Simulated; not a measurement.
System: cubic perovskite-type RbCaH3, space group Pm-3m, 5 atoms in the cell, relaxed with r2SCAN.

```cif
data_structure
_symmetry_space_group_name_H-M 'P 1'
_symmetry_Int_Tables_number 1
_cell_length_a 4.5165
_cell_length_b 4.5165
_cell_length_c 4.5165
_cell_angle_alpha 90.000
_cell_angle_beta 90.000
_cell_angle_gamma 90.000
_cell_volume 92.13
loop_
_atom_site_label
_atom_site_type_symbol
_atom_site_fract_x
_atom_site_fract_y
_atom_site_fract_z
_atom_site_occupancy
Rb1 Rb 0.00000 0.00000 0.00000 1
Ca1 Ca 0.50000 0.50000 0.50000 1
H1 H 0.00000 0.50000 0.50000 1
H2 H 0.50000 0.00000 0.50000 1
H3 H 0.50000 0.50000 0.00000 1
```

PBE, built-in PAW set, no spin polarisation, no spin-orbit coupling, 6×6×6 k mesh, 420 eV cutoff.

What will the density of states look like?

There is a gap; over the k points computed it is 3.27 eV (direct to within 0.02 eV). Within the window shown, the tallest peak of the filled states lies 0.3 eV under the valence-band top, at about 6.3 states per eV and cell.

LDA, GGA and most meta-GGA functionals understate gaps.

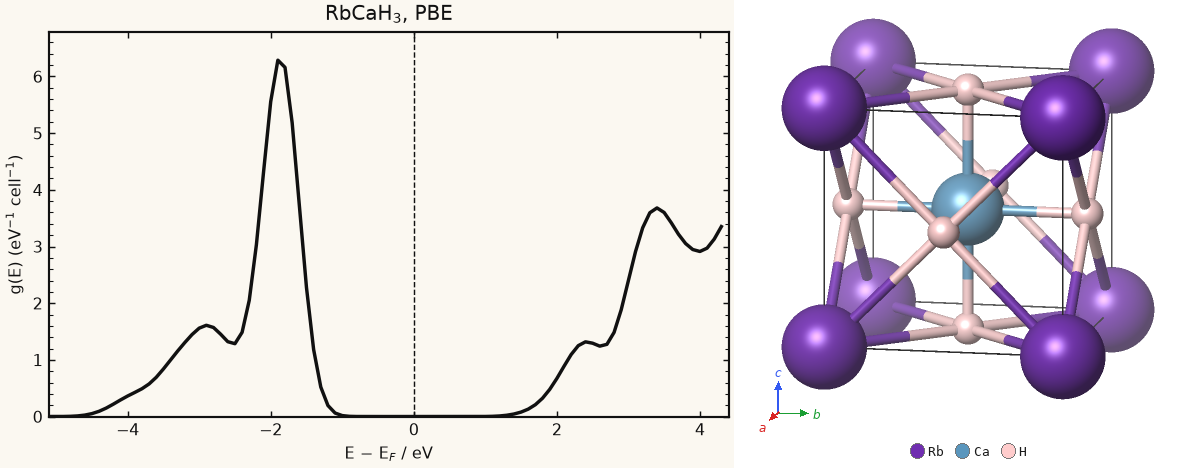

Density of states, beside the structure. Energies are counted from the Fermi level. The DOS curve is built from the levels of the k mesh with Gaussians 0.55 eV wide, which also blur the band edges; ripples of that width can come from the mesh.
